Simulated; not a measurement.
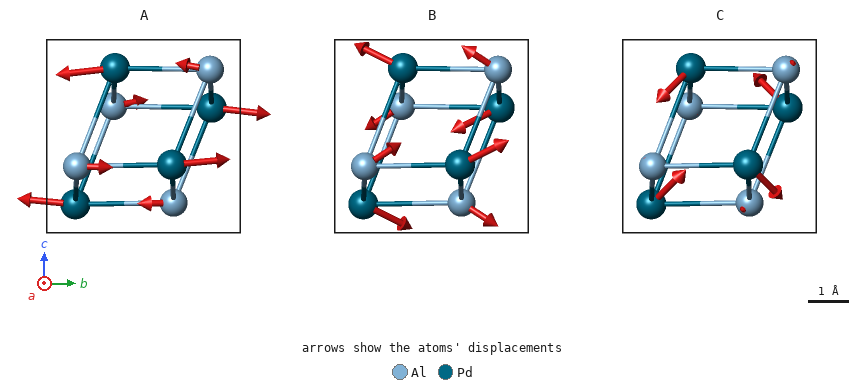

Modes of a crystal of AlPd, space group P2₁3 (No. 198), at the zone centre (one member of each degenerate set). The red arrows are the displacements of the atoms (eigenvector over the root of the mass), of arbitrary overall length and sign. Style: ball-and-stick. Shown: the cell of the calculation, along the a axis.

The calculation used DFT PBE, scalar-relativistic, plane waves, PAW.

The frequencies depend somewhat on the k-mesh and the smearing.

Question: Give the symmetry species and the selection rules of each.

Answer: A is T, infrared- and Raman-active by symmetry (143 cm⁻¹). B is E, Raman-active by symmetry (125 cm⁻¹). C is A, Raman-active by symmetry (122 cm⁻¹). In a metal the free carriers screen the infrared response.

Timing: the PBE phonon run behind this took 8.4 min of wall time on one thread of Intel Xeon 6975P-C (Granite Rapids), with a peak memory of 1.9 GiB. The host was shared, and the program was a development build.
